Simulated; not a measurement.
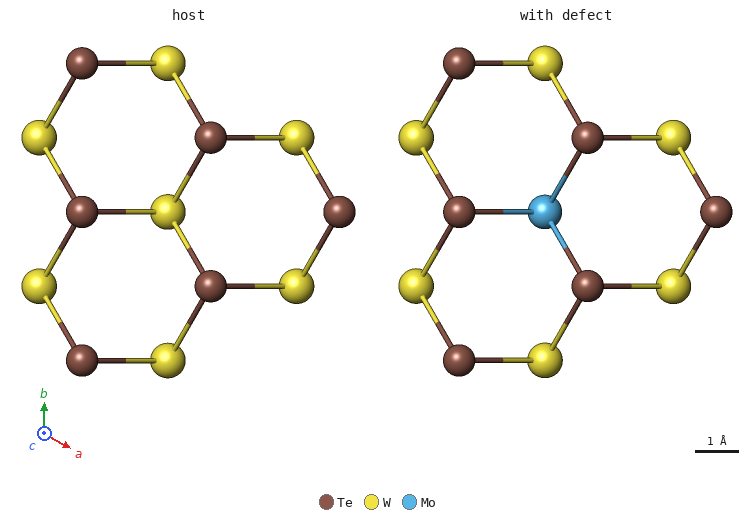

Left: perfect Te$_{2}$W. Right: the same region with one point defect, after relaxing the atoms in a supercell of 42 sites. The picture is a ball-and-stick view of the atoms within 5.4 Å of one point, in a slice 5.0 Å thick across the line of sight, seen along the c axis.

Theory: DFT PBE+D3(BJ), scalar-relativistic, plane waves, PAW. Set-up: plane-wave cutoff 420 eV; k-point mesh 2 × 2 × 2; occupations gaussian; smearing width 0.01 eV; collinear spin. The cell is small and the k-mesh coarse, so the numbers are rough. The axes drawn are those of the host's conventional cell.

> What kind of defect was made?

A tungsten atom is replaced by molybdenum.

The charge state of the cell is 0.

> What does the relaxation do around it?

In the host the W atom has 6 Te at 2.72 Å; the Mo atom ends with 6 Te at 2.72 Å. Of the host's atoms, a tellurium atom moves furthest from its site, by 0.01 Å. The cell ends without a net magnetic moment. At a tolerance of 0.02 Å the relaxed supercell has space group P-6.

Wall time of the runs with 42 atoms in the input, where recorded: PBE+D3(BJ) single point, 31 s; PBE+D3(BJ) relaxation, 5.8 min. They ran on 4 threads of Arm Neoverse V2. This isn't a like-for-like benchmark. The machines were shared with other jobs. The program was a development build.
